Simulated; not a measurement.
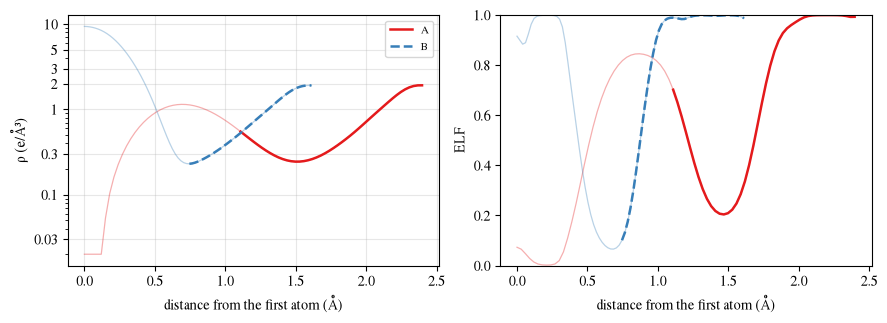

The picture shows: CsLi$_{15}$H$_{16}$ (cell charge −1, with a compensating background) (cell with a defect). Valence charge density (pseudo) and electron localisation function along straight lines between neighbouring atoms. Thin, pale parts lie inside the atomic spheres.

The program warned that a starting moment wasn't kept; spin-polarised.

These are results of DFT PBE, scalar-relativistic, plane waves, PAW, not measurements.

Core electrons are frozen (PAW), and the valence fields are smoothed inside the atomic spheres.

```
CELL_PARAMETERS angstrom
-4.00710 4.00710 -4.00710
4.00710 -4.00710 -4.00710
-4.00710 -4.00710 4.00710
ATOMIC_POSITIONS crystal
Cs 0.00000 0.25000 0.75000
Li 0.73742 0.25000 0.01258
Li 0.50000 0.25000 0.25000
Li 0.26258 0.98742 0.75000
Li 0.26258 0.25000 0.48742
Li 0.00000 0.98742 0.01258
Li 0.73742 0.98742 0.22484
Li 0.50000 0.75000 0.75000
Li 0.47484 0.98742 0.48742
Li 0.26258 0.77516 0.01258
Li 0.00000 0.75000 0.25000
Li 0.73742 0.51258 0.75000
Li 0.73742 0.72484 0.48742
Li 0.52516 0.51258 0.01258
Li 0.26258 0.51258 0.27516
Li 0.00000 0.51258 0.48742
H 0.70103 0.25000 0.45103
H 0.50000 0.25000 0.75000
H 0.29897 0.25000 0.04897
H 0.00000 0.95103 0.45103
H 0.00000 0.25000 0.25000
H 0.70103 0.95103 0.75000
H 0.50000 0.00000 0.00000
H 0.25000 0.75000 0.50000
H 0.25000 0.00000 0.25000
H 0.00000 0.75000 0.75000
H 0.75000 0.75000 0.00000
H 0.50000 0.50000 0.50000
H 0.50000 0.75000 0.25000
H 0.29897 0.54897 0.75000
H 0.00000 0.54897 0.04897
H 0.75000 0.50000 0.25000
```

Question: Which curve belongs to which contact (Cs–H and Li–H)? The first atom named is at distance zero.

Answer: Curve A: Cs–H (2.40 Å): ρ at the midpoint is about 0.42 e/Å³; the ELF climbs to about 1 towards the hydrogen. Curve B: Li–H (1.61 Å): ρ at the midpoint is about 0.24 e/Å³; the ELF climbs to about 1 towards the hydrogen.

Time and hardware: the PBE relaxation behind this (32 atoms in its input) needed 8.2 s of wall time on 4 threads of Arm Neoverse V1, with a peak memory of 0.69 GiB. Command: `dft run input.yaml --threads 4 --pin off --max-ram 6144MiB --backend cpu --events-out ev --progress --plain --runs-dir out`. The host was shared with other jobs. The program was a development build.
